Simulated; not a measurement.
Run report: InS, single-point calculation

InS (Pnnm, 8 atoms in the cell), computed with DFT, r2SCAN, plane waves, PAW, no spin polarisation.

The structure derives from a Materials Project entry. The geometry comes from this level: r2SCAN. It belongs to a series of runs on one base structure; here: volume -6%. Figures and captions count atoms from 1; the log counts them from 0 in places.

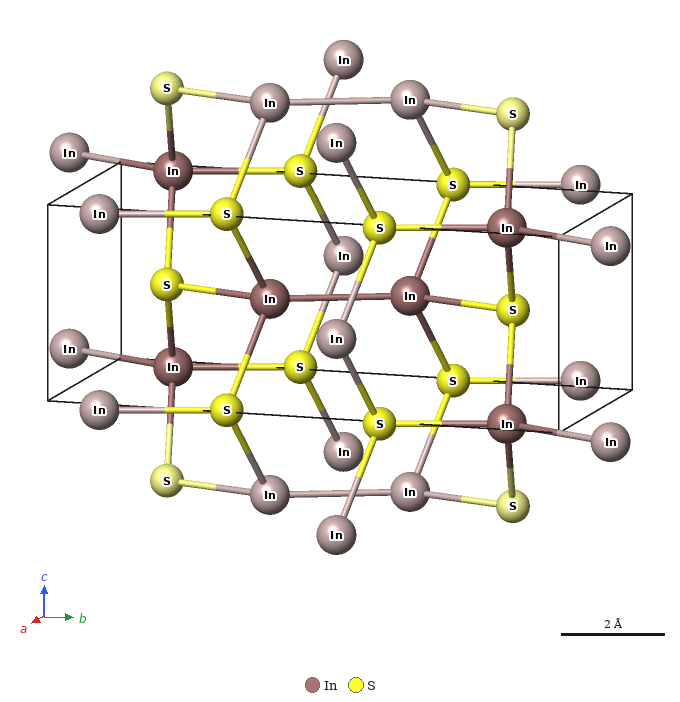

**Figure 1.** The structure (ball-and-stick view of the cell of the calculation, set on other vectors, seen slightly off an axis; neighbours outside the cell are drawn fainter). An atom can appear more than once, as a periodic image.

Key numbers

```json
{"quantity": "outcome", "value": "converged"}
{"quantity": "space group (tolerance 0.01 Å)", "value": "Pnnm (58)"}
{"quantity": "electrons treated", "value": "76"}
{"quantity": "free energy", "value": "−26075.9892 eV"}
{"quantity": "Fermi energy", "value": "7.325 eV"}
{"quantity": "gap on the k-point mesh", "value": "2.23 eV"}
{"quantity": "pressure", "value": "4.65 GPa"}
{"quantity": "largest force (length of the vector)", "value": "0.372 eV/Å"}
{"quantity": "hardware", "value": "2 threads of Arm Neoverse V2, 24 GiB of memory available, shared host"}
{"quantity": "wall time", "value": "25 s (CPU time 49 s)"}
{"quantity": "peak memory", "value": "1.1 GiB"}
```

Remarks

The program warns: the structure was made exactly symmetric.

Input file
```yaml
crystal:
  lattice:
    - [3.8824866146, 0.0, -0.0717355617]
    - [0.0, 10.4548251051, 0.0]
    - [-3.7974914416, 0.0, 4.6709956267]
  atoms:
    - { symbol: In, position: [0.1238496922, 0.1193083652, 0.1238481411] }
    - { symbol: In, position: [0.1238496922, 0.3806916348, 0.6238481411] }
    - { symbol: In, position: [0.8761503078, 0.8806916348, 0.8761518589] }
    - { symbol: In, position: [0.8761503078, 0.6193083652, 0.3761518589] }
    - { symbol: S, position: [0.0415203774, 0.6555516998, 1.0415204937] }
    - { symbol: S, position: [0.9584796226, 0.1555516998, 0.4584795063] }
    - { symbol: S, position: [0.9584796226, 0.3444483002, -0.0415204937] }
    - { symbol: S, position: [0.0415203774, 0.8444483002, 0.5415204937] }
kpoints:
  mp_grid: { grid: [8, 2, 8] }
hamiltonian:
  xc: r2scan
scf:
  occupations: { method: fixed }
  n_extra_bands: 6
output:
  forces: true
  stress: true
  eigenvalues: true
```

Run as:
```bash
dft run input.yaml --threads 2 --pin off --max-ram 3686MiB --backend cpu --events-out ev --progress --plain --runs-dir out
```

What the program printed
```
Warning: the atoms were moved onto the symmetric positions of the space group found under crystal.symmetry.tolerance 1.0e-5 (fractional; no operation is sought that the atoms, as they stand in a round, miss by more than twice it, and no atom is moved by as much as it), and the run uses the moved positions. Before a round's move an operation carried an atom to 1.20e-5 Å from where it should land, the largest such distance. Atom 0 (counting from 0) moved farthest, by 6.02e-6 Å; the longest move in fractions of the cell, of whichever atom, is 0.15 of the tolerance, in 1 round. To run the atoms as typed, lower crystal.symmetry.tolerance until the operations that they miss are no longer found, or set crystal.symmetry.detect: false (a key that needs symmetry detection or time reversal refuses this as the deck is read). The positions used, in the order of the run's atom list: position: [0.12384814109999998, 0.1193083652, 0.1238481411]; position: [0.12384814109999998, 0.3806916348, 0.6238481411]; position: [0.8761518589, 0.8806916348, 0.8761518589]; position: [0.8761518589, 0.6193083652, 0.3761518589]; position: [0.04152049370000001, 0.6555516998, 1.0415204937]; position: [0.9584795063, 0.1555516998, 0.4584795063]; position: [0.9584795063, 0.3444483002, -0.0415204937]; position: [0.04152049370000001, 0.8444483002, 0.5415204937]; The lattice was moved too: crystal.lattice misses the space group found at crystal.symmetry.tolerance 1.0e-5 in a digit that the deck types, which is why this is a warning: making the lattice exact moves one of its numbers by a whole unit of that number's last typed decimal, or more. The operation that it misses by the most changes a squared length by the fraction 6.96e-6. The run uses the lattice that is a stretch of the typed one, with no rotation, onto the one that keeps every operation to a double's rounding (on a very oblique basis the stretch itself rounds by more); the deck's lattice vector that moved farthest moved by 1.05e-5 Å. To run the lattice as typed, set crystal.symmetry.tolerance under 6.95e-6, the least fraction by which an operation that the lattice misses changes a squared length (the same key also sets how far an atom may lie from its image, so lowering it can lose operations that the atoms keep only within it), or set crystal.symmetry.detect: false, as for the atoms. crystal.lattice made exact, in Å and degrees: [[3.882486489864122, 1.4989482400545292e-21, -0.07174231236273536], [4.0336375029709564e-21, 10.4548251051, -1.4913214144728058e-22], [-3.7974993138149453, -1.5317615852548e-21, 4.671002525140905]]. Pasted over the deck's crystal.lattice, beside positions in fractional coordinates, it runs the same cell (given as lengths and angles, that cell in the form's own orientation, a rigid turn of the misfit's size from the one run here, for which a checkpoint.post_process_only pass over this run's state can be refused: where this run relaxes nothing, give such a pass this deck's own crystal.lattice, as typed; behind a relaxation, as crystal.lattice, the state's own cell, identity.cell in its checkpoint.json), and a matrix so pasted ends this notice, except on a very skew basis of the lattice, where the rounding of the pasted numbers themselves can read as a misfit: the cell is then moved again, and that move is told again. The lattice as run is in this notice's lattice.as_run_ang field (Run.prep()["deck_notices"] in Python, the deck_notice line of an events file, deck_notices of dft run --dry-run=json, or deck_notices in record.json in the deck's checkpoint.write directory).
scf.n_extra_bands = 6 over 38 filled bands (N_el = 76.0): the run solves 44 bands
Engine: dft, aarch64-unknown-linux-gnu
Pseudopotentials: kind: paw
Pseudopotential: In, paw, valence charge 13, recommended cutoff 500 eV (meta_gga), In.paw
Pseudopotential: S, paw, valence charge 6, recommended cutoff 500 eV (meta_gga), S.paw
Functional definition: r2SCAN
  parameter k0 = 0.174
  parameter k1 = 0.065
  parameter a1 = 4.9479
  exchange = r2scan_x(k0 = k0, k1 = k1, a1 = a1)
  correlation = r2scan_c
Crystal: 8 atoms, lattice volume = 186.751 Å³
Basis set: ecut = 500 eV, 4717 PW (Γ), exchange–correlation on 120×320×180 points (64 copies of the dense FFT grid, shifted against one another)
Bands: 44, of which v1, the nominal top of the filled ones, is band 38 counted from 1 (37 counted from 0)
Symmetry: 8 space group operations
Space group: Pnnm (ITA 58), of the structure as read, at distance tolerance 5.7e-5 Å
k-points: 50 of 128
Non-local potential: In, projectors of the file, l = 0: 2, l = 1: 2, l = 2: 2, l = 3: 2
Non-local potential: S, projectors of the file, l = 0: 2, l = 1: 2, l = 2: 2
PAW form: soft (Blöchl's): semilocal exchange-correlation on the pseudo side does not see the compensation charge
PAW frozen core: In, regenerated for the run's functional (the file was generated under x = pbe(κ = 0.804, μ = 0.2195149727645171), c = pbe(β = 0.06672455060314922))
PAW frozen core: S, regenerated for the run's functional (the file was generated under x = pbe(κ = 0.804, μ = 0.2195149727645171), c = pbe(β = 0.06672455060314922))
PAW one-centre angular grid: In, 590 points (default); XC on 289 of its mesh's 2783 points in the sphere
PAW one-centre angular grid: S, 302 points (default); XC on 160 Gauss nodes
Initial density: superposition of atomic densities (neutral atoms: chi_scale 0, normalization atom), corrected by the library's trained network
Initial wavefunctions: pseudopotential atomic-orbital guess
Functional: x = r2scan, c = r2scan; τ floored in thin density (d = 2e-4 eV/Å³)
SCF iter   1: F=—  HF=-26075.935805 eV  |F-HF|=—  |Δ(HF+E_count)|=         —  Δρ=7.08e-3  dr2=6.83e-2  dr2_τ=4.60e-2  ethr=1.77e-3  ⟨swp⟩=5.0  Hψ=7204  notcnv=0  defer=197
preconditioner: auto → Resta (q_TF=auto, 2.349 Å⁻¹)  ε∞=3.9  [insulator: Δε(μ)=2.191 eV  Ē_g=13.944 eV  n_scr=42 (ndim 8)  ℏωp=23.7 eV  f_vac=0.000  ε∞_Penn≈3.9]
SCF iter   2: F=—  HF=-26075.987896 eV  |F-HF|=—  |Δ(HF+E_count)|=   5.21e-2  Δρ=3.26e-3  dr2=1.25e-2  dr2_τ=6.02e-4  ethr=8.98e-5  ⟨swp⟩=2.9  Hψ=4520  notcnv=0  defer=200
SCF iter   3: F=—  HF=-26075.988864 eV  |F-HF|=—  |Δ(HF+E_count)|=   9.68e-4  Δρ=9.88e-4  dr2=1.28e-3  dr2_τ=5.13e-5  ethr=1.64e-5  ⟨swp⟩=3.0  Hψ=4105  notcnv=0  defer=200
SCF iter   4: F=—  HF=-26075.989172 eV  |F-HF|=—  |Δ(HF+E_count)|=   3.09e-4  Δρ=1.32e-4  dr2=3.88e-5  dr2_τ=2.89e-6  ethr=1.68e-6  ⟨swp⟩=3.0  Hψ=3804  notcnv=0  defer=200
SCF iter   5: F=—  HF=-26075.989185 eV  |F-HF|=—  |Δ(HF+E_count)|=   1.27e-5  Δρ=3.24e-5  dr2=1.66e-6  dr2_τ=1.16e-7  ethr=5.10e-8  ⟨swp⟩=2.5  Hψ=3355  notcnv=0  defer=139
SCF iter   6: F=-26075.989186 eV  HF=-26075.989186 eV  |F-HF|=1.62e-8  |Δ(HF+E_count)|=   1.37e-6  Δρ=6.53e-6  dr2=7.58e-8  dr2_τ=4.16e-9  ethr=1.32e-10  ⟨swp⟩=10.4  Hψ=12886  notcnv=0
SCF 1 converged in 6 iterations: F = -26075.989186 eV  dr2 = 7.58e-8
  greatest PAW one-centre occupation: 0.983 electrons in one spin orbital (limit 2), on the In atom at site 3 (counted from 0), in its partial waves of l = 2
```

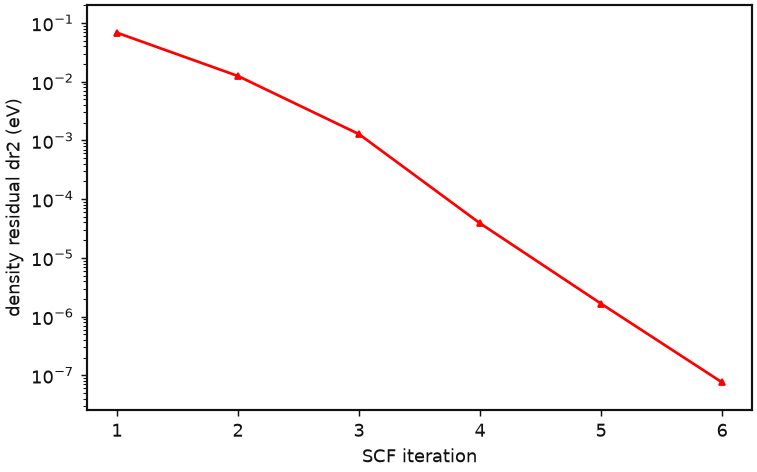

**Figure 2.** Convergence of the self-consistent field: density residual dr2 against the SCF iteration. The residual falls at every step.

```
SCF converged after 6 iterations
Free energy (F): -26075.989186 eV
Harris-Foulkes:  -26075.989186 eV  (|F-HF|=1.62e-8)
Internal energy: -26075.989186 eV  (E = F + TS)
E sigma→0 (E₀):  -26075.989186 eV
Fermi energy:    7.325439 eV
--- Per-component energies (eV) ---
  E_band       = -207.995907
  E_kinetic    = 1404.181621
  E_local      = -5468.738161  (includes V_loc(G=0)·N_el)
  E_nonlocal   = 1587.097802
  E_hartree    = 2152.380311
  E_xc         = -1171.986694
  E_vxc        = -805.566338  (∫ρ·V_xc dr)
  E_paw        = -19179.153751  (= ΣΔE_a)
  E_vpaw       = -1276.382262  (= ΣTr[D̂ρ^β])
  E_aug_tail   = 0.000035  (compensation charges beyond the density's cutoff)
  E_vtau       = 46.658827  (kinetic-family band-sum trace: ∫τ·v_τ [+ j·A + Jᵃ·Aᵃ] dr)
  E_ewald      = -5403.193465
  E_core_change = 3.423116  (= ΣΔE_core)
  E_smearing   = -0.000000  (= −TS)
  E_closure    = 0.000000  (closes the sum)
  Σ components = -26075.989186   (vs F -26075.989186, Δ=0.00e0)
--- Forces (eV/Å), atoms counted from 1 ---
  atom   1  In    -0.00334176    -0.25514504    -0.18084636
  atom   2  In    -0.00334176     0.25514504    -0.18084636
  atom   3  In     0.00334176     0.25514504     0.18084636
  atom   4  In     0.00334176    -0.25514504     0.18084636
  atom   5  S     -0.00533727    -0.23379356    -0.28883776
  atom   6  S      0.00533727    -0.23379356     0.28883776
  atom   7  S      0.00533727     0.23379356     0.28883776
  atom   8  S     -0.00533727     0.23379356    -0.28883776
  max |Σ_I F_I| component: 1.11e-16 eV/Å
--- Stress (GPa, compression-positive) ---
        4.734852       0.000000      -0.015069
        0.000000       5.291995      -0.000000
       -0.015069      -0.000000       3.919649
  P = ⅓ Tr σ = 4.6488 GPa (46.488 kbar)
--- Band table (eV; the first three rows and the last of 50) ---
  k-point 0: bands = ["-7.7543", "-7.7435", "-7.4704", "-7.3472", "-7.2833", "-7.2617", "-7.2475", "-7.1971", "-7.1827", "-7.1748", "-7.1626", "-7.1589", "-7.1008", "-7.0955", "-7.0920", "-7.0241", "-6.9543", "-6.8977", "-6.8442", "-6.8159", "-6.5998", "-6.2338", "-4.7158", "-4.1678", "1.2188", "2.4179", "2.8634", "3.8140", "4.2212", "4.5113", "4.5135", "4.9327", "5.2136", "5.4302", "5.7966", "6.2623", "6.3300", "6.9077", "9.5557", "10.5675", "10.9485", "11.5669", "11.7668", "12.2317"]
  k-point 1: bands = ["-7.7446", "-7.7306", "-7.4768", "-7.3460", "-7.3253", "-7.2627", "-7.2493", "-7.2074", "-7.1986", "-7.1725", "-7.1680", "-7.1624", "-7.0962", "-7.0945", "-7.0926", "-7.0279", "-6.9511", "-6.8994", "-6.8443", "-6.8081", "-6.4999", "-6.1432", "-4.7529", "-4.2496", "1.0447", "2.3960", "2.9355", "3.1536", "4.4126", "4.5555", "4.5879", "4.9924", "5.4343", "5.5868", "5.7983", "6.2293", "6.6556", "6.7178", "9.7539", "10.6011", "11.0258", "11.4854", "11.6182", "11.9374"]
  k-point 2: bands = ["-7.7151", "-7.6952", "-7.5010", "-7.4108", "-7.3425", "-7.2651", "-7.2649", "-7.2544", "-7.2008", "-7.1715", "-7.1666", "-7.1611", "-7.0935", "-7.0925", "-7.0847", "-7.0381", "-6.9429", "-6.9043", "-6.8436", "-6.8073", "-6.2363", "-5.9044", "-4.8795", "-4.4816", "0.7761", "2.2361", "2.3368", "3.1243", "4.0556", "4.8042", "4.8501", "5.1590", "5.7794", "5.8950", "6.1174", "6.1365", "6.3197", "7.1509", "9.8738", "10.6512", "10.9788", "11.1515", "11.9698", "12.3924"]
  k-point 49: bands = ["-7.7141", "-7.7141", "-7.6178", "-7.6178", "-7.4148", "-7.4148", "-7.2854", "-7.2854", "-7.1574", "-7.1574", "-7.1308", "-7.1308", "-7.0513", "-7.0513", "-7.0141", "-7.0141", "-6.9712", "-6.9712", "-6.7638", "-6.7638", "-4.9734", "-4.9734", "-4.6179", "-4.6179", "0.9262", "0.9262", "1.8409", "1.8409", "4.5783", "4.5783", "4.6647", "4.6647", "5.3116", "5.3116", "6.0404", "6.0404", "6.3314", "6.3314", "10.0414", "10.0414", "10.8876", "10.8876", "11.6478", "11.6478"]
```

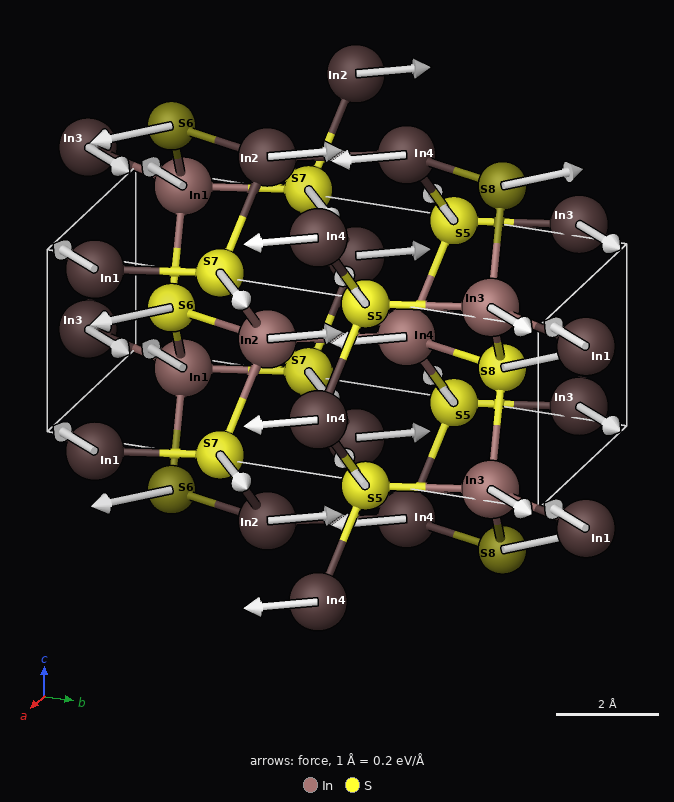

**Figure 3.** Forces on the atoms as white arrows (ball-and-stick view of the cell of the calculation, set on other vectors, seen at an oblique angle; neighbours outside the cell are drawn fainter; atoms are numbered from 1 in the order of the input). The largest act on all 4 S atoms (0.37 eV/Å); all 4 In atoms (0.31 eV/Å). The geometry is not a stationary point of this energy.
